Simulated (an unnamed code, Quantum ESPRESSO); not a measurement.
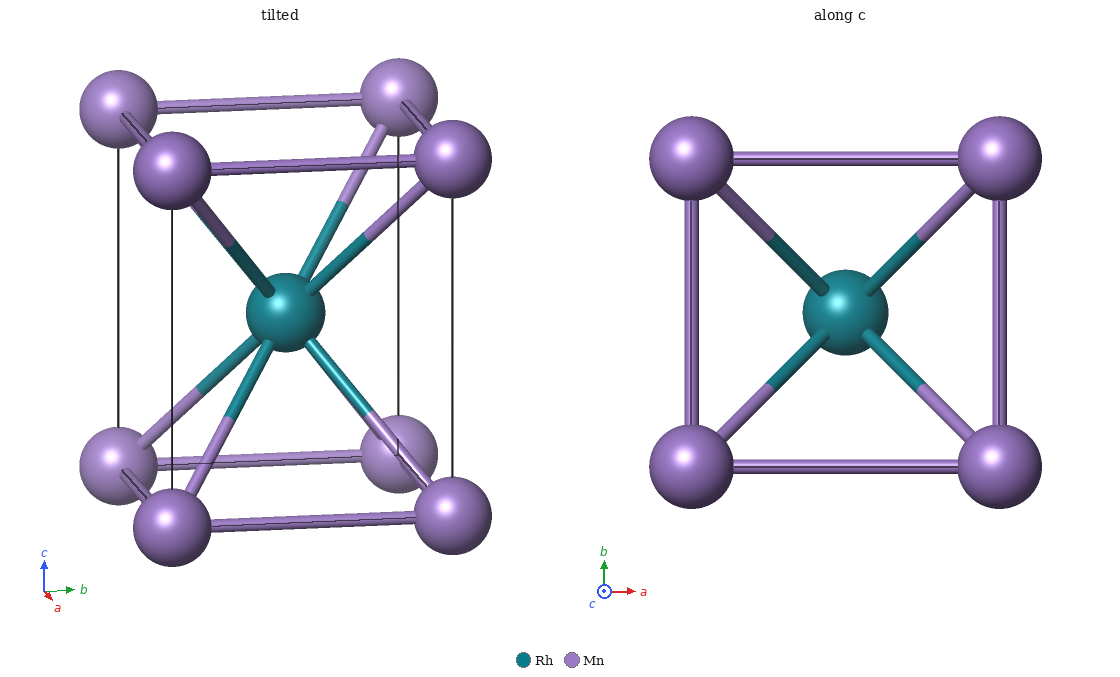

MnRh, CuAu (L1₀) type, space group P4/mmm (No. 123), a = 2.779 Å, b = 2.779 Å, c = 3.560 Å, α = 90.00°, β = 90.00°, γ = 90.00° (13.75 Å³/atom). A ball-and-stick rendering, viewed slightly off an axis and along the c axis. Lines trace the edges of the conventional unit cell. The cell is a structure as deposited in the Crystallography Open Database.

The cell was scaled uniformly, at fixed shape and fractional positions, in three programs or potential sets. Alike in all runs: functional PBE; k mesh 10 × 10 × 8 on the run's cell of 2 atoms; occupations fermi-dirac, width 0.05 eV; collinear spin, ferromagnetic start; no spin-orbit coupling.

Energies from Quantum ESPRESSO (SSSP 1.3 efficiency):

| volume (Å³/atom) | E − E(lowest point) (meV/atom) |
| --- | --- |
| 12.921 | 31.67 |
| 13.196 | 14.60 |
| 13.471 | 4.27 |
| 13.746 | 0.00 |
| 14.021 | 1.04 |
| 14.296 | 6.54 |
| 14.571 | 16.02 |

Q: Fit a third-order Birch-Murnaghan equation of state to these points.

A: V0 = 13.83 Å³/atom, B0 = 147 GPa and B0′ = 5.9. V0 lies 0.6 % above the volume of the cell as given.

The same fit in all programs:

| program | V0 (Å³/atom) | B0 (GPa) | B0′ |
| --- | --- | --- | --- |
| Quantum ESPRESSO (SSSP 1.3 efficiency) | 13.83 | 147 | 5.9 |
| unnamed-code LAPW (all-electron) | ? | ? | ? |
| unnamed code (unnamed-code PAW soft_1) | 13.75 | 152 | 5.4 |

Q: What does unnamed-code LAPW (all-electron) give?

A: V0 = 13.75 Å³/atom, B0 = 152 GPa and B0′ = 5.5. The other rows span 13.75 to 13.83 Å³/atom and 147 to 152 GPa.

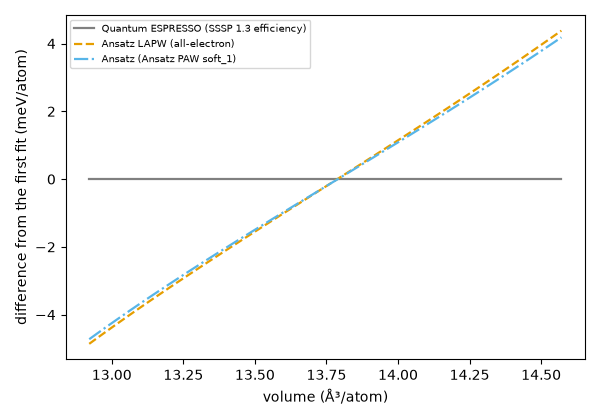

Each fitted curve, counted from its own minimum, less that of Quantum ESPRESSO (SSSP 1.3 efficiency). With one functional throughout, the spread comes from potentials, basis sets and numerical settings; B0′ is uncertain by a few tenths over so narrow a range. Each run keeps the magnetic state that it reached from a ferromagnetic start.

Caveat: the cell was scaled at fixed shape and fractional positions, which overstates the stiffness of a crystal with free parameters, most of all of layers and chains; a cell with one magnetic atom can't hold antiferromagnetic order, which such compounds often take.

Wall time of the runs with 2 atoms in the input: PBE equation of state in the unnamed code (2 runs), 1.8 to 6.3 min each on 1 to 2 threads. They ran on various Arm Neoverse and Intel Xeon processors. Each time covers all that its run computed. The hosts were shared, so the times are rough. The unnamed code was a development build. Quantum ESPRESSO was version 7.5.
